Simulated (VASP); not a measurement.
Geometry relaxation of NaNiO₂ (part 2 of 4)

The same run, continued: NaNiO₂ (P1, 4 atoms in the cell); Kohn-Sham DFT of a periodic cell, RPBE, VASP PAW PBE potentials, recommended (VASP 6.6.1); cutoff 520 eV, 11×11×5 k-mesh, Gaussian smearing of 0.05 eV, collinear spins. The structure derives from an entry of the Crystallography Open Database. The run did not end well. It belongs to a series of runs on one base structure; here: all atoms moved at random, sigma 0.4 A a component. The run did not end well; see the last part.

Geometry of the input (Å; fractional positions):
```
2.6650  -1.4300  0.0000
2.6650  1.4300  0.0000
-1.9577  0.0000  5.2360
Na 0.3575  0.4939  0.4748
Ni 0.0147  0.0543  0.0709
O  0.2691  0.4443  0.7517
O  0.8587  0.5076  0.2025
```

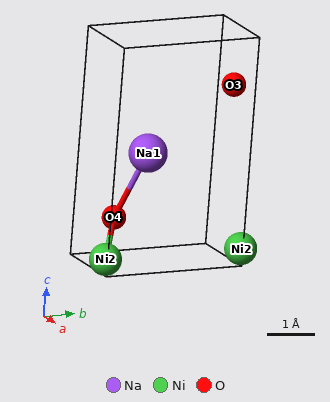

**Figure 1.** The starting structure (ball-and-stick view of the cell of the calculation, set on other vectors, seen slightly off an axis; bonded neighbours outside the cell are drawn too; atoms are numbered from 1 in the order of the input).

## OSZICAR, continued
```
DAV:  16    -0.812511427182E+01   -0.16286E-04   -0.21710E-04 34640   0.131E-01    0.645E-02
DAV:  17    -0.812512042705E+01   -0.61552E-05   -0.73331E-05 28163   0.643E-02    0.555E-02
DAV:  18    -0.812510407388E+01    0.16353E-04   -0.82019E-05 28404   0.658E-02    0.515E-02
DAV:  19    -0.812507675253E+01    0.27321E-04   -0.45673E-04 35280   0.137E-01    0.416E-02
DAV:  20    -0.812507970857E+01   -0.29560E-05   -0.41761E-05 30588   0.545E-02    0.251E-02
DAV:  21    -0.812507918715E+01    0.52143E-06   -0.12669E-05 21024   0.427E-02    0.990E-03
DAV:  22    -0.812507904947E+01    0.13768E-06   -0.44684E-06 12383   0.188E-02
   9 F= -.81250790E+01 E0= -.81210708E+01  d E =-.178495E+01  mag=     0.0006
       N       E                     dE             d eps       ncg     rms          rms(c)
DAV:   1     0.383541446376E+01    0.11960E+02   -0.26750E+03 36116   0.461E+02    0.204E+01
DAV:   2    -0.188634627505E+02   -0.22699E+02   -0.25089E+02 25818   0.134E+02    0.255E+01
DAV:   3    -0.174716373251E+02    0.13918E+01   -0.45891E+01 28115   0.647E+01    0.237E+01
DAV:   4    -0.166249595753E+02    0.84668E+00   -0.24475E+00 32616   0.225E+01    0.207E+01
DAV:   5    -0.165534851354E+02    0.71474E-01   -0.72485E-01 31070   0.962E+00    0.172E+01
DAV:   6    -0.170577965206E+02   -0.50431E+00   -0.95497E+00 36311   0.402E+01    0.116E+01
DAV:   7    -0.163372325406E+02    0.72056E+00   -0.68819E+00 37959   0.196E+01    0.341E+00
DAV:   8    -0.163137696590E+02    0.23463E-01   -0.30918E-01 30486   0.697E+00    0.333E+00
DAV:   9    -0.163451373724E+02   -0.31368E-01   -0.29507E-02 25726   0.190E+00    0.362E+00
DAV:  10    -0.162663238902E+02    0.78813E-01   -0.91115E-02 33747   0.378E+00    0.140E+00
DAV:  11    -0.162689950123E+02   -0.26711E-02   -0.51552E-02 34640   0.247E+00    0.912E-01
DAV:  12    -0.162702169997E+02   -0.12220E-02   -0.13828E-02 32458   0.121E+00    0.832E-01
DAV:  13    -0.162696932561E+02    0.52374E-03   -0.18409E-03 28957   0.502E-01    0.574E-01
DAV:  14    -0.162685762234E+02    0.11170E-02   -0.65546E-03 34522   0.805E-01    0.185E-01
DAV:  15    -0.162687688189E+02   -0.19260E-03   -0.97354E-04 27257   0.342E-01    0.203E-01
DAV:  16    -0.162687414380E+02    0.27381E-04   -0.66257E-04 35385   0.206E-01    0.927E-02
DAV:  17    -0.162688685880E+02   -0.12715E-03   -0.72795E-04 32180   0.189E-01    0.144E-01
DAV:  18    -0.162688994940E+02   -0.30906E-04   -0.21803E-04 34720   0.993E-02    0.125E-01
DAV:  19    -0.162690500657E+02   -0.15057E-03   -0.43694E-03 32726   0.442E-01    0.148E-01
DAV:  20    -0.162690748045E+02   -0.24739E-04   -0.26815E-03 35672   0.352E-01    0.985E-02
DAV:  21    -0.162690994887E+02   -0.24684E-04   -0.18518E-04 29423   0.118E-01    0.214E-02
DAV:  22    -0.162691074531E+02   -0.79644E-05   -0.15925E-05 27525   0.389E-02    0.151E-02
DAV:  23    -0.162691068811E+02    0.57198E-06   -0.23740E-05 21757   0.379E-02    0.713E-03
  10 F= -.16269107E+02 E0= -.16264984E+02  d E =-.824593E-02  mag=     0.0277
```

## Parts of OUTCAR
```
SYSTEM = NaNiO2
   PREC = Accurate
   ENCUT = 520
   EDIFF = 1E-6
   ISMEAR = 0
   LREAL = .False.
   LASPH = .True.
   NELM = 150
   ISIF = 2
   ISPIN = 2
   LORBIT = 11
   GGA = RP
   IBRION = 2
   NSW = 60
   EDIFFG = -0.02

 ion  position               nearest neighbor table
   1  0.358  0.494  0.475-   3 1.71   4 1.77   2 2.48   2 2.83
   2  0.015  0.054  0.071-   4 1.23   3 2.10   4 2.17   4 2.31   3 2.35   1 2.48   1 2.83
   3  0.269  0.444  0.752-   1 1.71   2 2.10   2 2.35
   4  0.859  0.508  0.203-   2 1.23   1 1.77   2 2.17   2 2.31

 -----------------------------------------------------------------------------
|                                                                             |
|           W    W    AA    RRRRR   N    N  II  N    N   GGGG   !!!           |
|           W    W   A  A   R    R  NN   N  II  NN   N  G    G  !!!           |
|           W    W  A    A  R    R  N N  N  II  N N  N  G       !!!           |
|           W WW W  AAAAAA  RRRRR   N  N N  II  N  N N  G  GGG   !            |
|           WW  WW  A    A  R   R   N   NN  II  N   NN  G    G                |
|           W    W  A    A  R    R  N    N  II  N    N   GGGG   !!!           |
|                                                                             |
|     The distance between some ions is very small. Please check the          |
|     nearest-neighbor list in the OUTCAR file.                               |
|     I HOPE YOU KNOW WHAT YOU ARE DOING!                                     |
|                                                                             |
 -----------------------------------------------------------------------------

  LATTYP: Found a base centered monoclinic cell.
 ALAT       =     5.3300000000
 B/A-ratio  =     0.5365853659
 C/A-ratio  =     1.0487809690
 COS(beta)  =    -0.3502073527

  Lattice vectors:

 A1 = (   2.6650000000,  -1.4300000000,   0.0000000000)
 A2 = (   2.6650000000,   1.4300000000,   0.0000000000)
 A3 = (  -1.9576600000,   0.0000000000,   5.2360000000)

Analysis of symmetry for initial positions (statically):
=====================================================================
 Subroutine PRICEL returns:
 Original cell was already a primitive cell.

 Routine SETGRP: Setting up the symmetry group for a
 base centered monoclinic supercell.

 Subroutine GETGRP returns: Found  1 space group operations
 (whereof  1 operations were pure point group operations)
 out of a pool of  4 trial point group operations.

The static configuration has the point symmetry C_1 .

Analysis of symmetry for dynamics (positions and initial velocities):
=====================================================================
 Subroutine PRICEL returns:
 Original cell was already a primitive cell.

 Routine SETGRP: Setting up the symmetry group for a
 base centered monoclinic supercell.

 Subroutine GETGRP returns: Found  1 space group operations
 (whereof  1 operations were pure point group operations)
 out of a pool of  4 trial point group operations.

The dynamic configuration has the point symmetry C_1 .

Analysis of structural, dynamic, and magnetic symmetry:
=====================================================================
 Subroutine PRICEL returns:
 Original cell was already a primitive cell.

 Routine SETGRP: Setting up the symmetry group for a
 base centered monoclinic supercell.

 Subroutine GETGRP returns: Found  1 space group operations
 (whereof  1 operations were pure point group operations)
 out of a pool of  4 trial point group operations.

The overall configuration has the point symmetry C_1 .

 Subroutine INISYM returns: Found  1 space group operations
 (whereof  1 operations are pure point group operations),
 and found     1 'primitive' translations

----------------------------------------------------------------------------------------

                                     Primitive cell

  volume of cell :      39.9083

  direct lattice vectors                    reciprocal lattice vectors
     2.665000000 -1.430000000  0.000000000     0.187617261 -0.349650350  0.070147213
     2.665000000  1.430000000  0.000000000     0.187617261  0.349650350  0.070147213
    -1.957660000  0.000000000  5.236000000     0.000000000  0.000000000  0.190985485

  length of vectors
     3.024421432  3.024421432  5.590002565     0.402959347  0.402959347  0.190985485

  position of ions in fractional coordinates (direct lattice)
     0.357503910  0.493865250  0.474809440
     0.014701280  0.054276160  0.070930130
     0.269057760  0.444289580  0.751719900
     0.858737050  0.507569010  0.202540520

  ion indices of the primitive-cell ions
   primitive index   ion index
                 1           1
                 2           2
                 3           3
                 4           4

----------------------------------------------------------------------------------------

 KPOINTS: Automatic mesh

Automatic generation of k-mesh.
 Grid dimensions read from file:
 generate k-points for:   11   11    5

 Generating k-lattice:

  Cartesian coordinates                     Fractional coordinates (reciprocal lattice)
     0.017056115 -0.031786395  0.006377019     0.090909091  0.000000000 -0.000000000
     0.017056115  0.031786395  0.006377019     0.000000000  0.090909091 -0.000000000
     0.000000000  0.000000000  0.038197097     0.000000000  0.000000000  0.200000000

  Length of vectors
     0.036632668  0.036632668  0.038197097

  Shift w.r.t. Gamma in fractional coordinates (k-lattice)
     0.000000000  0.000000000  0.000000000

 Subroutine IBZKPT returns following result:
 ===========================================

 Found    303 irreducible k-points:

 Following reciprocal coordinates:
            Coordinates               Weight
  0.000000  0.000000  0.000000      1.000000
  0.090909  0.000000  0.000000      2.000000
 -0.000000 -0.090909  0.000000      2.000000
  0.181818  0.000000  0.000000      2.000000
 -0.000000 -0.181818  0.000000      2.000000
  0.272727 -0.000000  0.000000      2.000000
  0.000000 -0.272727 -0.000000      2.000000
  0.363636  0.000000  0.000000      2.000000
  0.000000 -0.363636  0.000000      2.000000
  0.454545 -0.000000  0.000000      2.000000
  0.000000 -0.454545 -0.000000      2.000000
  0.090909  0.090909  0.000000      2.000000
  0.181818  0.090909  0.000000      2.000000
 -0.090909 -0.181818  0.000000      2.000000
  0.272727  0.090909  0.000000      2.000000
 -0.090909 -0.272727 -0.000000      2.000000
  0.363636  0.090909  0.000000      2.000000
 -0.090909 -0.363636 -0.000000      2.000000
  0.454545  0.090909  0.000000      2.000000
 -0.090909 -0.454545 -0.000000      2.000000
 -0.454545  0.090909 -0.000000      2.000000
 -0.090909  0.454545  0.000000      2.000000
 -0.363636  0.090909  0.000000      2.000000
 -0.090909  0.363636  0.000000      2.000000
 [... further k-points ...]
   k-points           NKPTS =    303   k-points in BZ     NKDIM =    303   number of bands    NBANDS=     19
   number of dos      NEDOS =    301   number of ions     NIONS =      4
   total plane-waves  NPLWV =  24192
   dimension x,y,z NGX =    24 NGY =   24 NGZ =   42
   dimension x,y,z NGXF=    48 NGYF=   48 NGZF=   84
   ions per type =               1   1   2
   NGX,Y,Z   is equivalent  to a cutoff of  13.19, 13.19, 12.49 a.u.
   NGXF,Y,Z  is equivalent  to a cutoff of  26.38, 26.38, 24.98 a.u.
 SYSTEM =  NaNiO2
   PREC   = accura    normal or accurate (medium, high low for compatibility)
   ISTART =      0    job   : 0-new  1-cont  2-samecut
   ICHARG =      2    charge: 1-file 2-atom 10-const
   ISPIN  =      2    spin polarized calculation?
   LNONCOLLINEAR =      F non collinear calculations
   LSORBIT =      F    spin-orbit coupling
   LASPH  =      T    aspherical Exc in radial PAW
   ENCUT  =  520.0 eV  38.22 Ry    6.18 a.u.   5.62  5.62 10.39*2*pi/ulx,y,z
   NELM   =    150;   NELMIN=  2; NELMDL= -5     # of ELM steps
   EDIFF  = 0.1E-05   stopping-criterion for ELM
   LREAL  =      F    real-space projection
   EDIFFG = -.2E-01   stopping-criterion for IOM
   NSW    =     60    number of steps for IOM
   IBRION =      2    ionic relax: 0-MD 1-quasi-New 2-CG
   NFREE  =      1    steps in history (QN), initial steepest desc. (CG)
   ISIF   =      2    stress and relaxation
   ISYM   =      2    0-nonsym 1-usesym 2-fastsym
   POTIM  = 0.5000    time-step for ionic-motion
   TEBEG  =    0.0;   TEEND  =   0.0 temperature during run
   PSTRESS=    0.0 pullay stress
   NELECT =      29.0000    total number of electrons
   NUPDOWN=      -1.0000    fix difference up-down
   EMIN   =  10.00;   EMAX   =-10.00  energy-range for DOS
   EFERMI =   0.00;   METHOD = LEGACY
   ISMEAR =     0;   SIGMA  =   0.05  broadening in eV -4-tet -1-fermi 0-gaus
   EFERMI_NEDOS =   21; number of points for ismear=-14 and -15
   IALGO  =     38    algorithm
   IMIX   =      4    mixing-type and parameters
     AMIX     =   0.40;   BMIX     =  1.00
     AMIX_MAG =   1.60;   BMIX_MAG =  1.00
  volume/ion in A,a.u.               =       9.98        67.33
  Fermi-wavevector in a.u.,A,eV,Ry     =   1.471815  2.781327 29.473473  2.166239
  Thomas-Fermi vector in A             =   2.586905
   LORBIT       =     11    0 simple, 1 ext, 2 COOP (PROOUT), +10 PAW based schemes
   GGA     = RP    functional components
   LHFCALC =     F    Hartree Fock is set to
   AEXX    =    0.0000 exact exchange contribution
   IVDW    =     0    specifies the selected vdW correction
   LEPSILON=     F    determine dielectric tensor
   LRPA    =     F    only Hartree local field effects (RPA)
 conjugate gradient relaxation of ions
 spin polarized calculation
 Gauss-broadening in eV      SIGMA  =   0.05
  energy-cutoff  :      520.00
  volume of cell :       39.91
 maximum number of plane-waves:      1093
   NGX = 11   NGY = 11   NGZ = 21

--------------------------------------- Ionic step        1  -------------------------------------------

 number of electron      28.9999991 magnetization       1.6714740

 Free energy of the ion-electron system (eV)
  ---------------------------------------------------
  ext. energy  EPLUGINS =         0.00000000
  ---------------------------------------------------
  free energy    TOTEN  =        -6.34012464 eV

  energy without entropy =       -6.33737088  energy(sigma->0) =       -6.33874776

------------------------ aborting loop because EDIFF is reached ----------------------------------------

  FORCE on cell =-STRESS in cart. coord.  units (eV):
  Direction    XX          YY          ZZ          XY          YZ          ZX
  --------------------------------------------------------------------------------------
  -------------------------------------------------------------------------------------
  Total       22.6667116     37.3044301     34.9370822     18.4848515     22.3150133     13.4407773
  in kB      909.9891541   1497.6423320   1402.6015977    742.1021069    895.8696978    539.6001758
  external PRESSURE =    1270.0776946 kB  Pullay stress =       0.0000000 kB

 VOLUME and BASIS-vectors are now :
 -----------------------------------------------------------------------------
  energy-cutoff  :      520.00
  volume of cell :       39.91
      direct lattice vectors                 reciprocal lattice vectors
     2.665000000 -1.430000000  0.000000000     0.187617261 -0.349650350  0.070147213
     2.665000000  1.430000000  0.000000000     0.187617261  0.349650350  0.070147213
    -1.957660000  0.000000000  5.236000000     0.000000000  0.000000000  0.190985485

 POSITION                                       TOTAL-FORCE (eV/Angst)
 -----------------------------------------------------------------------------------
      1.33938      0.19500      2.48610         6.612432     -2.434767      0.169566
      0.04497      0.05659      0.37139       -23.274315    -38.297307    -34.217817
      0.42946      0.25058      3.93601        -4.042919      0.683679      7.267215
      3.24470     -0.50217      1.06050        20.704802     40.048396     26.781036
 -----------------------------------------------------------------------------------
    total drift:                               -0.000296     -0.000378      0.000303

  FREE ENERGIE OF THE ION-ELECTRON SYSTEM (eV)
  ---------------------------------------------------
  free  energy   TOTEN  =        -6.3401246382 eV

  energy  without entropy=       -6.3373708791  energy(sigma->0) =       -6.33874776

--------------------------------------- Ionic step        2  -------------------------------------------

 number of electron      29.0000002 magnetization      -0.0082793

 number of electron      29.0000002 magnetization       0.0008271

------------------------ aborting loop because EDIFF is reached ----------------------------------------

  FORCE on cell =-STRESS in cart. coord.  units (eV):
  Direction    XX          YY          ZZ          XY          YZ          ZX
  --------------------------------------------------------------------------------------
  -------------------------------------------------------------------------------------
  Total      753.8284116    731.3546250   2117.1650568    738.6107662   1196.8390444   1223.4872926
  in kB    30263.5729418  29361.3290502  84996.7686849  29652.6377311  48048.8996776  49118.7335933
  external PRESSURE =   48207.2235590 kB  Pullay stress =       0.0000000 kB

 VOLUME and BASIS-vectors are now :
 -----------------------------------------------------------------------------
  energy-cutoff  :      520.00
  volume of cell :       39.91
      direct lattice vectors                 reciprocal lattice vectors
     2.665000000 -1.430000000  0.000000000     0.187617261 -0.349650350  0.070147213
     2.665000000  1.430000000  0.000000000     0.187617261  0.349650350  0.070147213
    -1.957660000  0.000000000  5.236000000     0.000000000  0.000000000  0.190985485

 POSITION                                       TOTAL-FORCE (eV/Angst)
 -----------------------------------------------------------------------------------
      1.65838      0.07754      2.49428      8233.689545   8008.040402  14624.891227
     -0.37051     -0.36097      3.95663      -149.086560   -153.817866    -71.189231
      0.23442      0.28356      4.28660       152.488936    159.326574     81.878560
      1.57855     -0.00013      2.35249     -8237.091920  -8013.549110 -14635.580556
 -----------------------------------------------------------------------------------
    total drift:                               -0.000587      0.000549     -0.001981
```

Run time: the RPBE relaxation behind this (4 atoms in its input) was stopped at its time limit after 55 min of wall time on one MPI rank of Intel Xeon Platinum 8488C (Sapphire Rapids). Command: `mpirun -np 1 vasp_std > vasp.out`. The host was shared, so the time is rough.
